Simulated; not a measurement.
**Run report: Ni5Ge3, geometry relaxation (part 2 of 2)**

Ni5Ge3 (C2, 16 atoms in the cell); DFT r2SCAN, scalar-relativistic, plane waves, PAW; cutoff 500 eV, 8×8×8 k-mesh, Gaussian smearing of 0.1 eV. The structure derives from a Materials Project entry. The run did not end well.

Geometry of the input (Å; fractional positions):
```
5.4441  -3.3608  0.0000
5.4441  3.3608  0.0000
-3.3326  0.0000  5.4228
Ni 0.7485  0.1053  0.6027
Ni 0.8946  0.2515  0.3973
Ni 0.4153  0.7372  0.9006
Ni 0.2628  0.5847  0.0994
Ni 0.0751  0.4110  0.2370
Ni 0.5890  0.9249  0.7630
Ni 0.8289  0.8303  0.1739
Ni 0.1697  0.1711  0.8261
Ni 0.3383  0.0044  0.3420
Ni 0.9956  0.6617  0.6580
Ge 0.9775  0.0225  0.0000
Ge 0.6640  0.6320  0.2947
Ge 0.3680  0.3360  0.7053
Ge 0.1993  0.8007  0.5000
Ge 0.4929  0.1977  0.1999
Ge 0.8023  0.5071  0.8001
```

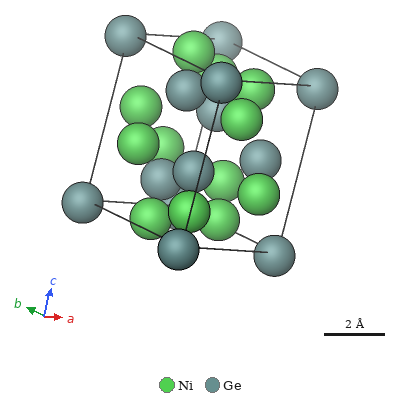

Figure 1. The geometry at step 1 of the log (spheres-only view of the reduced cell, seen at an oblique angle).

The program's output, continued:
```
SCF iter   1: F=—  HF=-84274.589500 eV  |F-HF|=—  |Δ(HF+E_count)|=         —  Δρ=2.30e-3  dr2=9.99e-3  dr2_τ=4.74e-2  ethr=3.81e-6  ⟨swp⟩=2.0  Hψ=114870  notcnv=0
preconditioner: auto → Kerker (q_TF=auto, 2.869 Å⁻¹)  [metal: Δε(μ)=0.007 eV  Ē_g=15.626 eV  σ=0.100 eV  W_gap=0.04  n_scr=64 (ndim 8)  ℏωp=36.0 eV  f_vac=0.004  D(μ)=9.04/eV (n_scr^D=64)]
SCF iter   2: F=—  HF=-84274.651612 eV  |F-HF|=—  |Δ(HF+E_count)|=   6.21e-2  Δρ=2.39e-3  dr2=9.38e-3  dr2_τ=5.88e-5  ethr=3.78e-6  ⟨swp⟩=2.0  Hψ=43779  notcnv=0
SCF iter   3: F=—  HF=-84274.651245 eV  |F-HF|=—  |Δ(HF+E_count)|=   3.67e-4  Δρ=2.18e-3  dr2=7.93e-3  dr2_τ=3.10e-5  ethr=3.55e-6  ⟨swp⟩=2.0  Hψ=29899  notcnv=0
SCF iter   4: F=—  HF=-84274.651014 eV  |F-HF|=—  |Δ(HF+E_count)|=   2.31e-4  Δρ=1.40e-3  dr2=2.43e-3  dr2_τ=1.60e-5  ethr=3.01e-6  ⟨swp⟩=1.2  Hψ=23930  notcnv=0
SCF iter   5: F=—  HF=-84274.650785 eV  |F-HF|=—  |Δ(HF+E_count)|=   2.29e-4  Δρ=5.68e-4  dr2=4.80e-4  dr2_τ=4.99e-6  ethr=9.21e-7  ⟨swp⟩=1.0  Hψ=23850  notcnv=0
SCF iter   6: F=—  HF=-84274.650628 eV  |F-HF|=—  |Δ(HF+E_count)|=   1.57e-4  Δρ=7.19e-4  dr2=8.75e-4  dr2_τ=2.95e-6  ethr=1.82e-7  ⟨swp⟩=2.0  Hψ=42180  notcnv=0
SCF iter   7: F=—  HF=-84274.650577 eV  |F-HF|=—  |Δ(HF+E_count)|=   5.08e-5  Δρ=2.06e-4  dr2=6.56e-5  dr2_τ=5.85e-7  ethr=1.82e-7  ⟨swp⟩=1.1  Hψ=23860  notcnv=0
SCF iter   8: F=—  HF=-84274.650583 eV  |F-HF|=—  |Δ(HF+E_count)|=   6.05e-6  Δρ=2.47e-4  dr2=1.01e-4  dr2_τ=3.63e-7  ethr=2.48e-8  ⟨swp⟩=2.0  Hψ=34431  notcnv=0
SCF iter   9: F=—  HF=-84274.650577 eV  |F-HF|=—  |Δ(HF+E_count)|=   5.75e-6  Δρ=1.06e-4  dr2=2.01e-5  dr2_τ=9.56e-8  ethr=2.48e-8  ⟨swp⟩=2.1  Hψ=32161  notcnv=0
SCF iter  10: F=—  HF=-84274.650577 eV  |F-HF|=—  |Δ(HF+E_count)|=   3.56e-7  Δρ=3.76e-5  dr2=3.10e-6  dr2_τ=1.17e-8  ethr=7.60e-9  ⟨swp⟩=1.1  Hψ=23942  notcnv=0
SCF iter  11: F=—  HF=-84274.650578 eV  |F-HF|=—  |Δ(HF+E_count)|=   8.71e-7  Δρ=9.15e-5  dr2=1.33e-5  dr2_τ=4.29e-8  ethr=6.06e-10  ⟨swp⟩=6.0  Hψ=100583  notcnv=0  recentre
SCF iter  12: F=—  HF=-84274.650577 eV  |F-HF|=—  |Δ(HF+E_count)|=   8.19e-7  Δρ=3.33e-5  dr2=1.73e-6  dr2_τ=7.45e-9  ethr=1.17e-9  ⟨swp⟩=2.0  Hψ=38579  notcnv=0
SCF iter  13: F=-84274.650577 eV  HF=-84274.650577 eV  |F-HF|=1.10e-7  |Δ(HF+E_count)|=   2.59e-8  Δρ=1.09e-5  dr2=2.03e-7  dr2_τ=1.03e-9  ethr=6.06e-10  ⟨swp⟩=5.0  Hψ=97569  notcnv=0
SCF 2 converged in 13 iterations: F = -84274.650577 eV  dr2 = 2.03e-7
  greatest PAW one-centre occupation: 1.001 electrons in one spin orbital (limit 2), on the Ni atom at site 5 (counted from 0), in its partial waves of l = 1
relax step   2: F+E_penalty+E_count = -84274.65057676 eV  Δ(F+E_penalty+E_count) = -7.807e-2 eV  max|allowed force component| = 1.090e-1 eV/Å  Δτ_max = 0.0150 Å  P = -1.569 GPa  Ω = 195.286 Å³  energy of the carried Pulay correction = +3.070e-3 eV  (13 SCF iters, dr2 threshold 1.60e-6 eV, accepted)
Crystal: 16 atoms, lattice volume = 193.414 Å³
Basis set: ecut = 500 eV, 4903 PW (Γ), exchange–correlation on 192×192×192 points (64 copies of the dense FFT grid, shifted against one another)
iter 1 solved again at ethr=4.91e-6 eV; its pass at ethr=3.10e-3 eV (dr2=1.30e-2 eV) is discarded
SCF iter   1: F=—  HF=-84274.611449 eV  |F-HF|=—  |Δ(HF+E_count)|=         —  Δρ=2.61e-3  dr2=1.29e-2  dr2_τ=6.75e-2  ethr=4.91e-6  ⟨swp⟩=2.0  Hψ=116821  notcnv=0
preconditioner: auto → Kerker (q_TF=auto, 2.873 Å⁻¹)  [metal: Δε(μ)=0.001 eV  Ē_g=15.700 eV  σ=0.100 eV  W_gap=0.00  n_scr=64 (ndim 8)  ℏωp=36.2 eV  f_vac=0.005  D(μ)=8.79/eV (n_scr^D=64)]
SCF iter   2: F=—  HF=-84274.671971 eV  |F-HF|=—  |Δ(HF+E_count)|=   6.05e-2  Δρ=2.34e-3  dr2=7.33e-3  dr2_τ=8.29e-5  ethr=4.87e-6  ⟨swp⟩=2.0  Hψ=47065  notcnv=0
SCF iter   3: F=—  HF=-84274.672504 eV  |F-HF|=—  |Δ(HF+E_count)|=   5.33e-4  Δρ=3.24e-3  dr2=1.72e-2  dr2_τ=5.72e-5  ethr=2.77e-6  ⟨swp⟩=2.0  Hψ=38436  notcnv=0  recentre
SCF iter   4: F=—  HF=-84274.671572 eV  |F-HF|=—  |Δ(HF+E_count)|=   9.32e-4  Δρ=9.43e-4  dr2=1.32e-3  dr2_τ=2.22e-5  ethr=2.77e-6  ⟨swp⟩=2.0  Hψ=28109  notcnv=0
SCF iter   5: F=—  HF=-84274.671316 eV  |F-HF|=—  |Δ(HF+E_count)|=   2.57e-4  Δρ=3.69e-4  dr2=3.14e-4  dr2_τ=8.57e-6  ethr=5.01e-7  ⟨swp⟩=2.2  Hψ=43081  notcnv=0
SCF iter   6: F=—  HF=-84274.671310 eV  |F-HF|=—  |Δ(HF+E_count)|=   5.59e-6  Δρ=4.14e-4  dr2=3.16e-4  dr2_τ=1.36e-6  ethr=1.19e-7  ⟨swp⟩=2.0  Hψ=31274  notcnv=0
SCF iter   7: F=—  HF=-84274.671294 eV  |F-HF|=—  |Δ(HF+E_count)|=   1.59e-5  Δρ=2.04e-4  dr2=5.57e-5  dr2_τ=6.42e-7  ethr=1.19e-7  ⟨swp⟩=1.0  Hψ=23850  notcnv=0
SCF iter   8: F=—  HF=-84274.671297 eV  |F-HF|=—  |Δ(HF+E_count)|=   2.79e-6  Δρ=1.83e-4  dr2=5.34e-5  dr2_τ=1.92e-7  ethr=2.11e-8  ⟨swp⟩=2.0  Hψ=43527  notcnv=0
SCF iter   9: F=—  HF=-84274.671294 eV  |F-HF|=—  |Δ(HF+E_count)|=   3.30e-6  Δρ=6.66e-5  dr2=8.91e-6  dr2_τ=4.11e-8  ethr=2.02e-8  ⟨swp⟩=1.1  Hψ=23881  notcnv=0
SCF iter  10: F=—  HF=-84274.671294 eV  |F-HF|=—  |Δ(HF+E_count)|=   5.87e-7  Δρ=3.24e-5  dr2=2.32e-6  dr2_τ=1.15e-8  ethr=3.38e-9  ⟨swp⟩=1.5  Hψ=29374  notcnv=0
SCF iter  11: F=—  HF=-84274.671294 eV  |F-HF|=—  |Δ(HF+E_count)|=   2.43e-7  Δρ=3.27e-5  dr2=1.84e-6  dr2_τ=5.88e-9  ethr=6.06e-10  ⟨swp⟩=5.1  Hψ=99226  notcnv=0
SCF iter  12: F=—  HF=-84274.671294 eV  |F-HF|=—  |Δ(HF+E_count)|=   7.97e-8  Δρ=4.41e-5  dr2=3.08e-6  dr2_τ=9.77e-9  ethr=6.06e-10  ⟨swp⟩=5.0  Hψ=97938  notcnv=0
SCF iter  13: F=-84274.671294 eV  HF=-84274.671294 eV  |F-HF|=1.54e-7  |Δ(HF+E_count)|=   1.72e-7  Δρ=1.06e-5  dr2=1.85e-7  dr2_τ=9.61e-10  ethr=6.06e-10  ⟨swp⟩=3.0  Hψ=87859  notcnv=0
SCF 3 converged in 13 iterations: F = -84274.671294 eV  dr2 = 1.85e-7
relax step   3: F+E_penalty+E_count = -84274.67129414 eV  Δ(F+E_penalty+E_count) = -2.072e-2 eV  max|allowed force component| = 5.914e-2 eV/Å  Δτ_max = 0.0229 Å  P = +0.292 GPa  Ω = 193.414 Å³  energy of the carried Pulay correction = +4.917e-3 eV  (13 SCF iters, dr2 threshold 1.60e-6 eV, accepted)
Crystal: 16 atoms, lattice volume = 193.645 Å³
Basis set: ecut = 500 eV, 4919 PW (Γ), exchange–correlation on 192×192×192 points (64 copies of the dense FFT grid, shifted against one another)
```

Trajectory as extended XYZ (Å, eV, eV/Å), 3 frames, from step=1 to step=3:
```
16
Lattice="5.4441 -3.3608 0.0000 5.4441 3.3608 0.0000 -3.3326 0.0000 5.4228" Properties=species:S:1:pos:R:3:forces:R:3 step=1 energy=-84274.57251 pressure_GPa=-4.36
Ni    2.6402   -2.1616    3.2683    0.0155   0.0801   0.0721
Ni    4.9154   -2.1616    2.1546   -0.0155   0.0801  -0.0721
Ni    3.2730    1.0816    4.8837   -0.0668  -0.0364  -0.0420
Ni    4.2826    1.0816    0.5392    0.0668  -0.0364   0.0420
Ni    1.8565    1.1287    1.2853    0.0310  -0.0580   0.0799
Ni    5.6991    1.1287    4.1375   -0.0310  -0.0580  -0.0799
Ni    8.4535    0.0047    0.9433   -0.0582   0.1284  -0.0462
Ni   -0.8979    0.0047    4.4796    0.0582   0.1284   0.0462
Ni    0.7261   -1.1221    1.8546    0.0514  -0.0539  -0.0074
Ni    6.8295   -1.1221    3.5682   -0.0514  -0.0539   0.0074
Ge    5.4441   -3.2098    0.0000    0.0000  -0.0977   0.0000
Ge    6.0734   -0.1076    1.5983    0.1397   0.0849   0.0418
Ge    1.4821   -0.1076    3.8245   -0.1397   0.0849  -0.0418
Ge    3.7778    2.0214    2.7114    0.0000   0.1892   0.0000
Ge    3.0933   -0.9920    1.0841   -0.0721  -0.1908  -0.0241
Ge    4.4623   -0.9920    4.3387    0.0721  -0.1908   0.0241
16
Lattice="5.3980 -3.3474 0.0091 5.3980 3.3474 0.0091 -3.2954 0.0000 5.3983" Properties=species:S:1:pos:R:3:forces:R:3 step=2 energy=-84274.65058 pressure_GPa=-1.57
Ni    2.6218   -2.1520    3.2622    0.0101   0.0367   0.0542
Ni    4.8788   -2.1520    2.1543   -0.0101   0.0367  -0.0542
Ni    3.2504    1.0771    4.8694   -0.0415  -0.0210  -0.0190
Ni    4.2503    1.0771    0.5471    0.0415  -0.0210   0.0190
Ni    1.8471    1.1201    1.2922    0.0342  -0.0395   0.0774
Ni    5.6535    1.1201    4.1242   -0.0342  -0.0395  -0.0774
Ni    8.3831    0.0084    0.9493   -0.0360   0.0836  -0.0482
Ni   -0.8824    0.0084    4.4672    0.0360   0.0836   0.0482
Ni    0.7256   -1.1191    1.8474    0.0363  -0.0388  -0.0089
Ni    6.7750   -1.1191    3.5691   -0.0363  -0.0388   0.0089
Ge    5.3980   -3.2009    0.0091    0.0000  -0.0577   0.0000
Ge    6.0295   -0.1046    1.6071    0.0669   0.0517   0.0284
Ge    1.4711   -0.1046    3.8094   -0.0669   0.0517  -0.0284
Ge    3.7503    2.0283    2.7082    0.0000   0.1090   0.0000
Ge    3.0712   -0.9952    1.0813   -0.0255  -0.0984  -0.0064
Ge    4.4294   -0.9952    4.3352    0.0255  -0.0984   0.0064
16
Lattice="5.3608 -3.3401 0.0170 5.3608 3.3401 0.0170 -3.2646 0.0000 5.3905" Properties=species:S:1:pos:R:3:forces:R:3 step=3 energy=-84274.67129 pressure_GPa=0.29
Ni    2.6073   -2.1467    3.2679    0.0054  -0.0145   0.0307
Ni    4.8496   -2.1467    2.1567   -0.0054  -0.0145  -0.0307
Ni    3.2302    1.0739    4.8664   -0.0077  -0.0045  -0.0024
Ni    4.2267    1.0739    0.5582    0.0077  -0.0045   0.0024
Ni    1.8438    1.1121    1.3089    0.0296  -0.0112   0.0591
Ni    5.6131    1.1121    4.1157   -0.0296  -0.0112  -0.0591
Ni    8.3249    0.0142    0.9517   -0.0077   0.0130  -0.0444
Ni   -0.8680    0.0142    4.4729    0.0077   0.0130   0.0444
Ni    0.7284   -1.1196    1.8445    0.0198  -0.0122  -0.0150
Ni    6.7285   -1.1196    3.5800   -0.0198  -0.0122   0.0150
Ge    5.3608   -3.2002    0.0170    0.0000  -0.0141   0.0000
Ge    5.9972   -0.1016    1.6209   -0.0057   0.0068   0.0142
Ge    1.4597   -0.1016    3.8037    0.0057   0.0068  -0.0142
Ge    3.7285    2.0467    2.7123    0.0000   0.0292   0.0000
Ge    3.0553   -1.0011    1.0816    0.0143   0.0151   0.0042
Ge    4.4016   -1.0011    4.3430   -0.0143   0.0151  -0.0042
```

What the run reported:

| quantity | value |
| --- | --- |
| outcome | stopped at the time limit |
| space group (tolerance 0.01 Å) | C2 (5) |
| final cell | a = 6.316 Å, b = 6.316 Å, c = 6.302 Å, α = 115.94°, β = 115.94°, γ = 63.85° |
| hardware | 4 threads of Intel Xeon @ 2.50GHz (Skylake/Cascade Lake), 189 GiB of memory available, shared host |
| wall time | 37 min (CPU time 2.4 h) |
| peak memory | 4.4 GiB |

The run was cut off by its time limit, so the output is incomplete.
